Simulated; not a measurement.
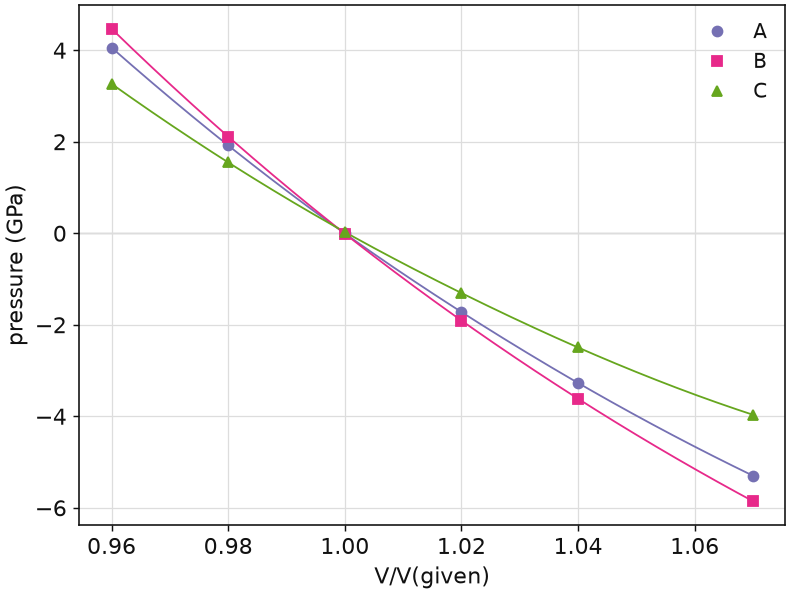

The picture above shows the pressure against V/V(given), with one curve for each compound, for GdSF, LaOF and LaSF (all in space group P4/nmm (No. 129)). The labels are replaced by letters.

How it was computed, with an electronic-structure code: plane-wave density functional theory, PAW datasets, Gaussian smearing 0.05 eV: equation of state, the given cell scaled in volume with shape and atoms relaxed at each volume (as far as symmetry leaves them free); third-order Birch-Murnaghan fit. Level: PBE, spin-orbit.

| setting | value |
| --- | --- |
| PAW set | soft_2 |
| wave cutoff | 420 eV |
| k mesh | 6×6×4 |
| symmetry use | detected |

Q: Which letter stands for which compound?

A: A: LaSF; B: GdSF; C: LaOF.

Keep in mind: stress loosely converged (GdSF).

Timing: 18 of the runs behind this (inputs of 6 atoms) took 36 s to 4.2 min of wall time each (median 98 s), on 4 threads of Arm Neoverse V1 or Intel Xeon Platinum 8259CL (Skylake/Cascade Lake). The hosts were shared, and the program was a development build.
